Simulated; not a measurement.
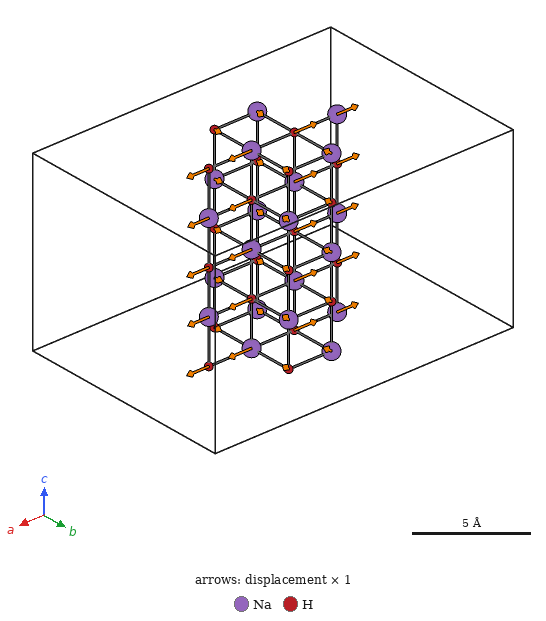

A relaxation of a wire of composition NaH. The starting structure is drawn; orange arrows show the displacements (the part carried along by the change of the cell is left out), at their true length.

The picture is a ball-and-stick view of the 2 repeat of the cell, with the vacuum cut short, seen from a free direction.

Case: wire along [0 0 1], 16 atoms a period.

These are results of an electronic-structure code, DFT PBE, scalar-relativistic, plane waves, PAW, not measurements. Set-up: plane-wave cutoff 420 eV; k-point mesh 1 × 1 × 7; occupations gaussian; smearing width 0.05 eV; no spin polarisation; cell relaxed at fixed a, b, alpha, beta, gamma; force threshold 0.02 eV/Å; at most 45 steps.

**Describe the change and its energy.**

Over 10 accepted moves (12 points after the start) the energy falls by 0.978 eV per cell of the calculation. The largest force component goes from 0.32 to 0.002 eV/Å. The line search rejected the trial step at point 10 of the run, counted from 0. At 1 point the geometry stayed and the basis and grid were re-selected for the new cell (energy shift of 5.8 meV per cell of the calculation at most each time). The largest moves relative to the structure's centre, 1.35 Å, are those of Na atoms. By element the largest moves are Na 1.35 Å, H 1.32 Å. Along the periodic axis the drawn cell goes c 9.664 → 8.881 Å (−8.1 %). Near-neighbour distances that change, for instance: H–Na 2.416 → 5.086 Å, Na–Na 3.417 → 3.183 Å, H–Na 2.416 → 2.221 Å, Na–Na 3.417 → 3.243 Å. Among the angles between lasting bonds that change: Na–H–Na 180.0° → 107.4°, H–Na–H 180.0° → 109.4°, H–Na–H 90.0° → 127.3°.

Cost: the PBE cell relaxation behind this (16 atoms in its input) took 2.1 min (wall time) on 4 threads of Intel Xeon Platinum 8259CL (Skylake/Cascade Lake), with a peak memory of 1.7 GiB. Launch command: `dft run input.yaml --threads 4 --pin off --max-ram 9216MiB --backend cpu --events-out ev --progress --plain --runs-dir out`. The host was shared, so the time is rough. The program was a development build.
